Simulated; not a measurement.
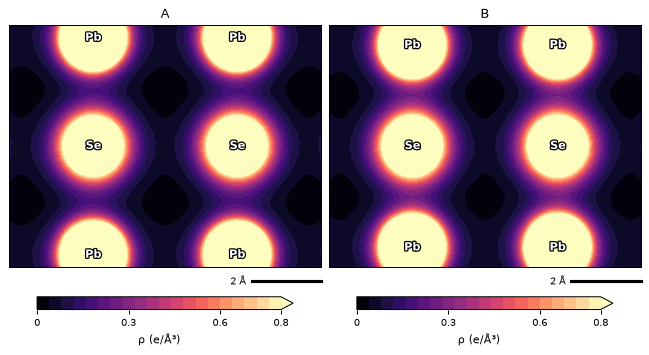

PbSe. The valence pseudo-density of two cells that differ in size and shape, on the (11̄0) plane of each (indices in the axes of the calculation cell), at one length scale and on one colour scale; one has 25.2 and the other 26.5 Å³ an atom.

These are results of DFT LDA+D3(BJ), scalar-relativistic, plane waves, PAW, not measurements.

In a PAW calculation such maps are meaningful between the atoms, not at the nuclei.

The larger cell:

```
Pb Se
1.0
     0.00000    2.91826    3.11145
     2.91826    0.00000    3.11145
     2.91826    2.91826    0.00000
Pb Se
1 1
Direct
  0.00000 0.00000 0.00000
  0.50000 0.50000 0.50000
```

The smaller cell: a = 4.137 Å, b = 4.137 Å, c = 4.170 Å, α = 59.74°, β = 59.74°, γ = 60.53°.

Which panel shows the smaller cell, and what does the compression change?

Answer. Panel B is the smaller cell, by 5 % in volume. From the larger cell to the smaller, one Pb–Se contact goes from 3.11 to 2.90 Å, and the density at its midpoint from 0.19 to 0.28 e/Å³; the pressure goes from 0.7 to 3.6 GPa.

Time and hardware: of two timed runs behind this (LDA+D3(BJ) single point; inputs of 2 atoms), the shorter needed 3.1 s of wall time and the longer 3.3 s, on one thread of AMD EPYC 9R45 (Zen 5). The hosts were shared, so the times are rough. The program was a development build.
